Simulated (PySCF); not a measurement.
# CHF3: NMR shifts at several levels of theory, part 1 of 2

How much do the NMR shifts of CHF3 (`FC(F)F`) depend on the level of theory, and what does each level cost?

The runs use PySCF 2.14.0, with density-fitted response routines of our own; the level of theory stands in each step. All values are computed, except where a source is named. Atoms count from 0, in the outputs and in this text.

**What was measured.**

From Jackowski, Slowinski, Molecules 2023, 28, 1499, for the gas: 1H shielding of H4 24.583 ppm; 13C shielding of C1 68.738 ppm; 19F shielding of F0, F2, F3 273.988 ppm.

The runs below are set against these values where they give the same quantity.

## 1. Starting geometry

5 atoms, charge 0, multiplicity 1; geometry from: MMFF94s. The atoms were then displaced at random by about 0.03 Å, so the start is not that level's minimum.

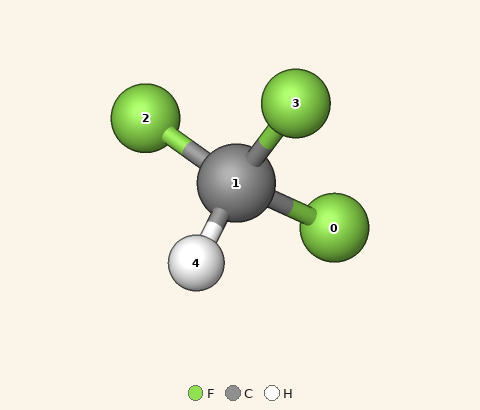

As it starts; fluorine green, carbon grey, hydrogen white, atoms numbered; sticks join atoms by distance.

## 2. Relaxing the molecule at PBE0-D3(BJ)/def2-SVP

The job: settings as JSON, then the geometry in Å.

```
{"job": {"xc": "PBE0", "basis": "def2-SVP", "d3": "d3bj", "grid": 1, "shake": 0.03, "kind": "geom"}, "charge": 0, "multiplicity": 1}
F      1.167480    -0.696540    -0.375150
C     -0.015520    -0.007900     0.065050
F     -1.135200    -0.707830    -0.361140
F      0.042000     1.229690    -0.519960
H      0.016090     0.072100     1.129090
```

On the command line:

```console
> OMP_NUM_THREADS=1 python probes_run.py task.json out
```

This one command runs all jobs of the session in turn.

The log of the run:

```text
step   0  E = -337.64027240  max force = 0.073934
step   1  E = -337.63780380  max force = 0.138841
step   2  E = -337.65404557  max force = 0.026406
step   3  E = -337.65521817  max force = 0.006905
step   4  E = -337.65530809  max force = 0.002583
step   5  E = -337.65532824  max force = 0.000412
step   6  E = -337.65532843  max force = 0.000228
optimisation converged
```

It took 5.8 s on 1 thread of Intel Xeon Platinum 8488C, shared host; peak memory 0.28 GiB.

Relaxation path: (the energy doesn't fall at every step)

```csv
step,energy from step 0 (eV),largest force component (eV/Å)
0,0.0000,3.8018
1,0.0672,7.1395
2,-0.3748,1.3579
3,-0.4067,0.3551
4,-0.4091,0.1328
5,-0.4097,0.0212
6,-0.4097,0.0117
```

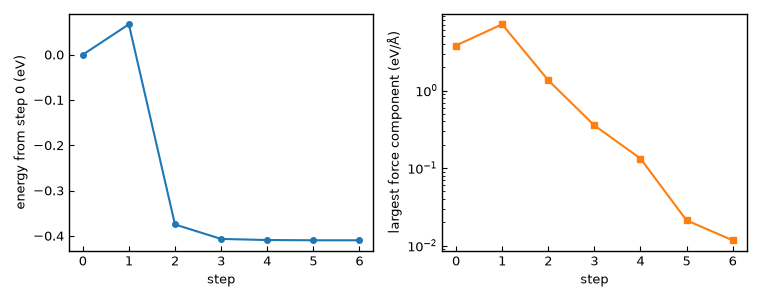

Energy and largest force along the relaxation.

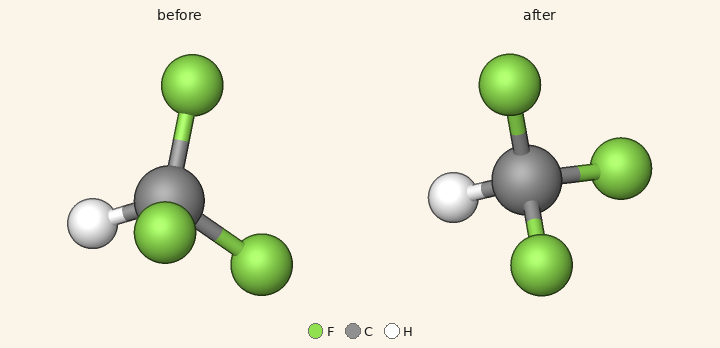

Before and after, at one scale.

Distances of close pairs at the start and the end, largest changes first:

```
 bond  before (Å)  after (Å)  change (Å)
F0–C1       1.438      1.328      -0.110
C1–F2       1.388      1.328      -0.060
C1–F3       1.370      1.327      -0.043
C1–H4       1.068      1.103      +0.036
```

The final coordinates are the input of the step that follows.

| at the end point | value |
| --- | --- |
| point group (found at 0.08 Å tolerance) | C3v |
| rotational constants (GHz, main isotopes) | 10.426, 10.422, 5.717 |
| dipole moment (D) | 1.50 |

## 3. NMR shieldings: WP04/pcSseg-2

The job: settings as JSON, then the geometry in Å.

```
{"job": {"kind": "nmr", "xc": "WP04", "basis": "pcSseg-2", "pop": false}, "charge": 0, "multiplicity": 1}
F      0.816072     0.954450    -0.357686
C      0.015808    -0.026180     0.042697
F      0.426373    -1.161733    -0.509459
F     -1.215801     0.231222    -0.380391
H      0.032394    -0.108239     1.142729
```

With the program's defaults for keys left out, this is: GIAO WP04/pcSseg-2 NMR shielding, non-relativistic, gas phase.

The log of the run:

```text
coarse grid: 4968 points
cycle   1  E = -344.1056691698  dE =  6.578e-01  |g| = 1.268e+00  |ddm| = 1.391e+00
cycle   2  E = -343.7308764026  dE =  3.748e-01  |g| = 2.052e+00  |ddm| = 1.136e+00
cycle   3  E = -344.3216917954  dE = -5.908e-01  |g| = 7.574e-02  |ddm| = 7.607e-01
cycle   4  E = -344.3226407171  dE = -9.489e-04  |g| = 3.181e-02  |ddm| = 5.507e-02
cycle   5  E = -344.3228420127  dE = -2.013e-04  |g| = 4.747e-03  |ddm| = 1.938e-02
cycle   6  E = -344.3228450884  dE = -3.076e-06  |g| = 5.423e-04  |ddm| = 1.743e-03
final grid: 51392 points
cycle   7  E = -344.3130899001  dE = -8.871e-05  |g| = 5.143e-03  |ddm| = 2.256e-02
cycle   8  E = -344.3130851548  dE =  4.745e-06  |g| = 7.767e-03  |ddm| = 4.723e-03
cycle   9  E = -344.3130940350  dE = -8.880e-06  |g| = 3.444e-04  |ddm| = 2.740e-03
cycle  10  E = -344.3130940505  dE = -1.548e-08  |g| = 1.754e-04  |ddm| = 2.899e-04
cycle  11  E = -344.3130940559  dE = -5.479e-09  |g| = 3.908e-05  |ddm| = 1.038e-04
cycle  12  E = -344.3130940561  dE = -1.520e-10  |g| = 1.987e-05  |ddm| = 1.878e-05
converged SCF energy = -344.3130940561

GIAO shielding tensors (ppm)
atom      isotropic    diamagn.    paramagn.     s11        s22        s33       span
  0 F      264.852     470.781    -205.929    175.470    267.252    351.834    176.365
  1 C       43.592     237.638    -194.046     26.497     52.122     52.157     25.659
  2 F      264.785     470.691    -205.906    175.318    267.114    351.923    176.606
  3 F      264.881     470.806    -205.925    175.528    267.341    351.773    176.245
  4 H       25.198      27.842      -2.644     23.149     23.153     29.292      6.144
```

It took 5.3 s on 1 thread of Intel Xeon Platinum 8488C, shared host; peak memory 0.58 GiB.

The references, computed at this level on geometries of the same kind, shield at (ppm): 1H TMS 31.61, 13C TMS 172.1, 19F CFCl3 177.3. Their shielding less the atom's gives the shift. The references are single molecules in the gas phase, so shifts against H2O, NH3, PH3, H3PO4 or CFCl3 are not on the usual liquid scales and can be off by tens of ppm. Atoms listed in one row are averaged.

```
     atoms               environment  σ (ppm)  δ (ppm)   measured
        C1                CF3 carbon     43.6    128.5   68.7 (σ)
        H4  hydrogen on a CF3 carbon    25.20     6.41  24.58 (σ)
F0, F2, F3   fluorine of a CF3 group    264.8    -87.5  274.0 (σ)
```

Sources of the measured values: gas, zero density; Jackowski, Slowinski, Molecules 2023, 28, 1499. (σ) marks an absolute shielding.

## 4. Nuclear shieldings: B97-2/pcSseg-2

The job: settings as JSON, then the geometry in Å.

```
{"job": {"kind": "nmr", "xc": "B97-2", "basis": "pcSseg-2", "pop": false}, "charge": 0, "multiplicity": 1}
F      0.816072     0.954450    -0.357686
C      0.015808    -0.026180     0.042697
F      0.426373    -1.161733    -0.509459
F     -1.215801     0.231222    -0.380391
H      0.032394    -0.108239     1.142729
```

With the program's defaults for keys left out, this is: GIAO B97-2/pcSseg-2 NMR shielding, non-relativistic, gas phase.

The log of the run:

```text
coarse grid: 4968 points
cycle   1  E = -338.1781755788  dE =  6.221e-01  |g| = 8.826e-01  |ddm| = 1.403e+00
cycle   2  E = -338.0441531591  dE =  1.340e-01  |g| = 1.321e+00  |ddm| = 7.793e-01
cycle   3  E = -338.2955751058  dE = -2.514e-01  |g| = 2.324e-02  |ddm| = 4.706e-01
cycle   4  E = -338.2956396185  dE = -6.451e-05  |g| = 9.664e-03  |ddm| = 1.340e-02
cycle   5  E = -338.2956509089  dE = -1.129e-05  |g| = 2.008e-03  |ddm| = 4.639e-03
cycle   6  E = -338.2956517119  dE = -8.030e-07  |g| = 3.196e-04  |ddm| = 1.414e-03
final grid: 51392 points
cycle   7  E = -338.2865442046  dE = -6.039e-05  |g| = 9.208e-03  |ddm| = 2.337e-02
cycle   8  E = -338.2865363285  dE =  7.876e-06  |g| = 1.182e-02  |ddm| = 6.871e-03
cycle   9  E = -338.2865546287  dE = -1.830e-05  |g| = 7.506e-04  |ddm| = 4.018e-03
cycle  10  E = -338.2865547312  dE = -1.025e-07  |g| = 1.235e-04  |ddm| = 4.075e-04
cycle  11  E = -338.2865547338  dE = -2.609e-09  |g| = 1.910e-05  |ddm| = 6.420e-05
cycle  12  E = -338.2865547338  dE = -2.967e-11  |g| = 1.141e-05  |ddm| = 9.883e-06
converged SCF energy = -338.2865547338

GIAO shielding tensors (ppm)
atom      isotropic    diamagn.    paramagn.     s11        s22        s33       span
  0 F      266.157     468.623    -202.466    182.001    270.918    345.550    163.549
  1 C       59.250     237.501    -178.250     42.482     67.620     67.649     25.167
  2 F      266.097     468.526    -202.429    181.864    270.785    345.642    163.778
  3 F      266.179     468.654    -202.475    182.042    270.998    345.495    163.453
  4 H       25.014      28.015      -3.002     22.827     22.831     29.382      6.555
```

It took 5.2 s on 1 thread of Intel Xeon Platinum 8488C, shared host; peak memory 0.58 GiB.

In short: δ C1 124.2, F0 -88.7, H4 6.35 ppm (means over like atoms).

## 5. NMR shieldings: BHandHLYP/pcSseg-2

The job: settings as JSON, then the geometry in Å.

```
{"job": {"kind": "nmr", "xc": "BHandHLYP", "basis": "pcSseg-2", "pop": false}, "charge": 0, "multiplicity": 1}
F      0.816072     0.954450    -0.357686
C      0.015808    -0.026180     0.042697
F      0.426373    -1.161733    -0.509459
F     -1.215801     0.231222    -0.380391
H      0.032394    -0.108239     1.142729
```

Method: GIAO BHandHLYP/pcSseg-2 NMR shielding, non-relativistic, gas phase.

The log of the run:

```text
coarse grid: 4968 points
cycle   1  E = -338.1359911626  dE =  6.476e-01  |g| = 8.781e-01  |ddm| = 1.382e+00
cycle   2  E = -338.1245202777  dE =  1.147e-02  |g| = 9.807e-01  |ddm| = 6.600e-01
cycle   3  E = -338.2615100976  dE = -1.370e-01  |g| = 3.942e-02  |ddm| = 3.372e-01
cycle   4  E = -338.2617586620  dE = -2.486e-04  |g| = 1.645e-02  |ddm| = 2.837e-02
cycle   5  E = -338.2618063056  dE = -4.764e-05  |g| = 1.737e-03  |ddm| = 8.868e-03
cycle   6  E = -338.2618071936  dE = -8.880e-07  |g| = 2.749e-04  |ddm| = 1.888e-03
final grid: 51392 points
cycle   7  E = -338.2562383519  dE = -2.129e-05  |g| = 2.200e-03  |ddm| = 1.063e-02
cycle   8  E = -338.2562384026  dE = -5.075e-08  |g| = 2.137e-03  |ddm| = 1.473e-03
cycle   9  E = -338.2562390075  dE = -6.049e-07  |g| = 1.362e-04  |ddm| = 7.099e-04
cycle  10  E = -338.2562390106  dE = -3.118e-09  |g| = 1.609e-05  |ddm| = 6.507e-05
cycle  11  E = -338.2562390106  dE = -4.383e-11  |g| = 9.041e-06  |ddm| = 1.223e-05
converged SCF energy = -338.2562390106

GIAO shielding tensors (ppm)
atom      isotropic    diamagn.    paramagn.     s11        s22        s33       span
  0 F      276.924     468.190    -191.266    189.282    283.499    357.991    168.710
  1 C       63.995     234.669    -170.674     50.958     70.498     70.529     19.571
  2 F      276.865     468.101    -191.236    189.150    283.370    358.075    168.925
  3 F      276.948     468.218    -191.270    189.327    283.577    357.940    168.612
  4 H       25.267      27.801      -2.534     23.002     23.006     29.792      6.790
```

Wall time 5 s (1 thread of Intel Xeon Platinum 8488C, shared host); peak memory 0.58 GiB.

In short: δ C1 120.3, F0 -74.9, H4 6.18 ppm (means over like atoms).

## 6. Shielding tensors: CAM-B3LYP/pcSseg-2

The job: settings as JSON, then the geometry in Å.

```
{"job": {"kind": "nmr", "xc": "CAM-B3LYP", "basis": "pcSseg-2", "pop": false}, "charge": 0, "multiplicity": 1}
F      0.816072     0.954450    -0.357686
C      0.015808    -0.026180     0.042697
F      0.426373    -1.161733    -0.509459
F     -1.215801     0.231222    -0.380391
H      0.032394    -0.108239     1.142729
```

Method: GIAO CAM-B3LYP/pcSseg-2 NMR shielding, non-relativistic, gas phase.

The log of the run:

```text
coarse grid: 4968 points
cycle   1  E = -338.1818641431  dE =  6.533e-01  |g| = 9.243e-01  |ddm| = 1.381e+00
cycle   2  E = -338.1246058855  dE =  5.726e-02  |g| = 1.183e+00  |ddm| = 7.475e-01
cycle   3  E = -338.3187774761  dE = -1.942e-01  |g| = 4.305e-02  |ddm| = 3.930e-01
cycle   4  E = -338.3190340395  dE = -2.566e-04  |g| = 1.633e-02  |ddm| = 2.751e-02
cycle   5  E = -338.3190768952  dE = -4.286e-05  |g| = 2.071e-03  |ddm| = 8.762e-03
cycle   6  E = -338.3190780610  dE = -1.166e-06  |g| = 3.458e-04  |ddm| = 2.301e-03
final grid: 51392 points
cycle   7  E = -338.3104948208  dE = -3.944e-05  |g| = 3.020e-03  |ddm| = 1.407e-02
cycle   8  E = -338.3104945144  dE =  3.064e-07  |g| = 3.411e-03  |ddm| = 2.078e-03
cycle   9  E = -338.3104960329  dE = -1.519e-06  |g| = 1.503e-04  |ddm| = 1.089e-03
cycle  10  E = -338.3104960364  dE = -3.489e-09  |g| = 3.199e-05  |ddm| = 7.477e-05
cycle  11  E = -338.3104960365  dE = -1.326e-10  |g| = 1.725e-05  |ddm| = 2.070e-05
converged SCF energy = -338.3104960365

GIAO shielding tensors (ppm)
atom      isotropic    diamagn.    paramagn.     s11        s22        s33       span
  0 F      263.277     468.470    -205.193    175.248    269.633    344.950    169.703
  1 C       55.436     235.131    -179.695     38.887     63.695     63.726     24.839
  2 F      263.217     468.379    -205.162    175.111    269.500    345.039    169.928
  3 F      263.300     468.499    -205.198    175.293    269.714    344.894    169.601
  4 H       24.933      27.980      -3.047     22.746     22.750     29.304      6.558
```

It took 6.8 s on 1 thread of Intel Xeon Platinum 8488C, shared host; peak memory 0.6 GiB.

Key values: δ C1 127.1, F0 -77.3, H4 6.40 ppm (means over like atoms).

## 7. Shielding tensors: wB97X-D/pcSseg-2

The job: settings as JSON, then the geometry in Å.

```
{"job": {"kind": "nmr", "xc": "wB97X-D", "basis": "pcSseg-2", "pop": false}, "charge": 0, "multiplicity": 1}
F      0.816072     0.954450    -0.357686
C      0.015808    -0.026180     0.042697
F      0.426373    -1.161733    -0.509459
F     -1.215801     0.231222    -0.380391
H      0.032394    -0.108239     1.142729
```

Level: GIAO wB97X-D/pcSseg-2 NMR shielding, non-relativistic, gas phase.

The log of the run:

```text
coarse grid: 4968 points
cycle   1  E = -338.1564244003  dE =  6.516e-01  |g| = 9.311e-01  |ddm| = 1.391e+00
cycle   2  E = -338.1364957810  dE =  1.993e-02  |g| = 1.083e+00  |ddm| = 7.224e-01
cycle   3  E = -338.2983285673  dE = -1.618e-01  |g| = 4.306e-02  |ddm| = 3.573e-01
cycle   4  E = -338.2986045940  dE = -2.760e-04  |g| = 1.509e-02  |ddm| = 2.694e-02
cycle   5  E = -338.2986463520  dE = -4.176e-05  |g| = 1.965e-03  |ddm| = 9.818e-03
cycle   6  E = -338.2986475288  dE = -1.177e-06  |g| = 3.970e-04  |ddm| = 2.381e-03
final grid: 51392 points
cycle   7  E = -338.2960539026  dE = -1.443e-04  |g| = 1.044e-02  |ddm| = 2.782e-02
cycle   8  E = -338.2960545037  dE = -6.011e-07  |g| = 1.036e-02  |ddm| = 6.538e-03
cycle   9  E = -338.2960672952  dE = -1.279e-05  |g| = 7.076e-04  |ddm| = 3.113e-03
cycle  10  E = -338.2960673813  dE = -8.615e-08  |g| = 2.655e-04  |ddm| = 4.364e-04
cycle  11  E = -338.2960673945  dE = -1.317e-08  |g| = 2.128e-05  |ddm| = 1.624e-04
cycle  12  E = -338.2960673946  dE = -1.566e-10  |g| = 1.602e-05  |ddm| = 3.467e-05
converged SCF energy = -338.2960673946

GIAO shielding tensors (ppm)
atom      isotropic    diamagn.    paramagn.     s11        s22        s33       span
  0 F      268.472     467.617    -199.145    182.725    275.866    346.825    164.100
  1 C       58.853     237.639    -178.786     42.127     67.202     67.229     25.102
  2 F      268.403     467.527    -199.124    182.569    275.724    346.917    164.348
  3 F      268.493     467.645    -199.152    182.761    275.950    346.768    164.007
  4 H       25.065      27.889      -2.824     22.883     22.886     29.424      6.542
```

Run time: 7.3 s. Hardware: 1 thread of Intel Xeon Platinum 8488C, shared host; peak memory 0.65 GiB.

Key values: δ C1 125.6, F0 -82.0, H4 6.29 ppm (means over like atoms).

## 8. NMR shieldings: LC-wPBE/pcSseg-2

The job: settings as JSON, then the geometry in Å.

```
{"job": {"kind": "nmr", "xc": "LC-wPBE", "basis": "pcSseg-2", "pop": false}, "charge": 0, "multiplicity": 1}
F      0.816072     0.954450    -0.357686
C      0.015808    -0.026180     0.042697
F      0.426373    -1.161733    -0.509459
F     -1.215801     0.231222    -0.380391
H      0.032394    -0.108239     1.142729
```

Level: GIAO LC-wPBE/pcSseg-2 NMR shielding, non-relativistic, gas phase.

The log of the run:

```text
coarse grid: 4968 points
cycle   1  E = -338.0557623438  dE =  6.793e-01  |g| = 9.614e-01  |ddm| = 1.375e+00
cycle   2  E = -338.0612682848  dE = -5.506e-03  |g| = 1.054e+00  |ddm| = 7.073e-01
cycle   3  E = -338.2104885165  dE = -1.492e-01  |g| = 5.285e-02  |ddm| = 3.309e-01
cycle   4  E = -338.2109168465  dE = -4.283e-04  |g| = 1.607e-02  |ddm| = 3.245e-02
cycle   5  E = -338.2109746683  dE = -5.782e-05  |g| = 2.360e-03  |ddm| = 1.391e-02
cycle   6  E = -338.2109769369  dE = -2.269e-06  |g| = 5.328e-04  |ddm| = 3.554e-03
final grid: 51392 points
cycle   7  E = -338.2112773614  dE = -1.270e-04  |g| = 1.034e-02  |ddm| = 2.512e-02
cycle   8  E = -338.2112770087  dE =  3.528e-07  |g| = 1.107e-02  |ddm| = 6.562e-03
cycle   9  E = -338.2112917619  dE = -1.475e-05  |g| = 2.542e-04  |ddm| = 3.114e-03
cycle  10  E = -338.2112917765  dE = -1.460e-08  |g| = 9.824e-05  |ddm| = 1.964e-04
cycle  11  E = -338.2112917781  dE = -1.600e-09  |g| = 2.004e-05  |ddm| = 5.748e-05
cycle  12  E = -338.2112917782  dE = -1.069e-10  |g| = 1.089e-05  |ddm| = 2.014e-05
converged SCF energy = -338.2112917782

GIAO shielding tensors (ppm)
atom      isotropic    diamagn.    paramagn.     s11        s22        s33       span
  0 F      270.296     467.768    -197.472    184.331    279.691    346.865    162.534
  1 C       59.344     237.158    -177.814     41.412     68.295     68.324     26.911
  2 F      270.244     467.676    -197.431    184.208    279.561    346.964    162.755
  3 F      270.315     467.801    -197.485    184.365    279.768    346.814    162.449
  4 H       24.990      28.237      -3.248     22.767     22.771     29.431      6.665
```

It took 8.6 s on 1 thread of Intel Xeon Platinum 8488C, shared host; peak memory 0.49 GiB.

This run: δ C1 129.0, F0 -66.7, H4 6.33 ppm (means over like atoms).

## 9. NMR shieldings: PBE0/STO-3G

The job: settings as JSON, then the geometry in Å.

```
{"job": {"kind": "nmr", "xc": "PBE0", "basis": "STO-3G", "pop": true}, "charge": 0, "multiplicity": 1}
F      0.816072     0.954450    -0.357686
C      0.015808    -0.026180     0.042697
F      0.426373    -1.161733    -0.509459
F     -1.215801     0.231222    -0.380391
H      0.032394    -0.108239     1.142729
```

Method: GIAO PBE0/STO-3G NMR shielding, non-relativistic, gas phase.

The log of the run:

```text
coarse grid: 4968 points
cycle   1  E = -332.9898898674  dE =  7.417e-01  |g| = 7.095e-01  |ddm| = 2.788e+00
cycle   2  E = -333.0239858725  dE = -3.410e-02  |g| = 6.785e-01  |ddm| = 1.740e+00
cycle   3  E = -333.1530441005  dE = -1.291e-01  |g| = 5.797e-03  |ddm| = 8.222e-01
cycle   4  E = -333.1530624558  dE = -1.836e-05  |g| = 1.480e-03  |ddm| = 1.801e-02
cycle   5  E = -333.1530634541  dE = -9.982e-07  |g| = 1.280e-04  |ddm| = 3.302e-03
final grid: 51392 points
cycle   6  E = -333.1151664354  dE = -2.873e-06  |g| = 1.948e-03  |ddm| = 6.275e-03
cycle   7  E = -333.1151667254  dE = -2.900e-07  |g| = 1.676e-03  |ddm| = 4.208e-03
cycle   8  E = -333.1151675209  dE = -7.955e-07  |g| = 2.400e-05  |ddm| = 1.984e-03
cycle   9  E = -333.1151675212  dE = -2.894e-10  |g| = 4.414e-06  |ddm| = 6.227e-05
converged SCF energy = -333.1151675212

GIAO shielding tensors (ppm)
atom      isotropic    diamagn.    paramagn.     s11        s22        s33       span
  0 F      406.414     454.392     -47.978    360.661    412.162    446.420     85.759
  1 C      141.963     253.897    -111.933    109.736    158.072    158.082     48.347
  2 F      406.334     454.343     -48.009    360.730    411.998    446.274     85.543
  3 F      406.456     454.409     -47.954    360.620    412.206    446.541     85.920
  4 H       28.980      30.070      -1.090     26.128     26.131     34.680      8.552
```

It took 0.76 s on 1 thread of Intel Xeon Platinum 8488C, shared host; peak memory 0.5 GiB.

In short: δ C1 92.7, F0 -102.0, H4 3.63 ppm (means over like atoms).

## 10. Shielding tensors: PBE0/6-31G

The job: settings as JSON, then the geometry in Å.

```
{"job": {"kind": "nmr", "xc": "PBE0", "basis": "6-31G", "pop": true}, "charge": 0, "multiplicity": 1}
F      0.816072     0.954450    -0.357686
C      0.015808    -0.026180     0.042697
F      0.426373    -1.161733    -0.509459
F     -1.215801     0.231222    -0.380391
H      0.032394    -0.108239     1.142729
```

Level: GIAO PBE0/6-31G NMR shielding, non-relativistic, gas phase.

The log of the run:

```text
coarse grid: 4968 points
cycle   1  E = -337.6638401628  dE =  7.354e-01  |g| = 8.285e-01  |ddm| = 2.049e+00
cycle   2  E = -337.5508233710  dE =  1.130e-01  |g| = 1.207e+00  |ddm| = 1.370e+00
cycle   3  E = -337.8026790326  dE = -2.519e-01  |g| = 1.801e-02  |ddm| = 7.624e-01
cycle   4  E = -337.8027517436  dE = -7.271e-05  |g| = 5.985e-03  |ddm| = 2.172e-02
cycle   5  E = -337.8027598739  dE = -8.130e-06  |g| = 3.705e-04  |ddm| = 5.500e-03
final grid: 51392 points
cycle   6  E = -337.8127229244  dE = -8.951e-06  |g| = 5.323e-03  |ddm| = 1.033e-02
cycle   7  E = -337.8127194418  dE =  3.483e-06  |g| = 7.113e-03  |ddm| = 7.802e-03
cycle   8  E = -337.8127283968  dE = -8.955e-06  |g| = 2.623e-04  |ddm| = 4.344e-03
cycle   9  E = -337.8127284128  dE = -1.596e-08  |g| = 4.947e-05  |ddm| = 2.664e-04
cycle  10  E = -337.8127284131  dE = -2.697e-10  |g| = 3.219e-05  |ddm| = 4.948e-05
cycle  11  E = -337.8127284132  dE = -1.612e-10  |g| = 1.795e-06  |ddm| = 2.063e-05
converged SCF energy = -337.8127284132

GIAO shielding tensors (ppm)
atom      isotropic    diamagn.    paramagn.     s11        s22        s33       span
  0 F      273.024     472.941    -199.917    192.916    277.522    348.634    155.718
  1 C       79.247     238.245    -158.998     61.673     88.018     88.049     26.376
  2 F      272.961     472.860    -199.899    192.767    277.390    348.726    155.959
  3 F      273.047     472.969    -199.922    192.955    277.612    348.574    155.619
  4 H       26.270      25.723       0.547     23.464     23.468     31.878      8.414
```

Run time: 1.5 s. Hardware: 1 thread of Intel Xeon Platinum 8488C, shared host; peak memory 0.5 GiB.

Key values: δ C1 120.3, F0 -95.6, H4 6.34 ppm (means over like atoms).

(Continued in part 2 of 2.)
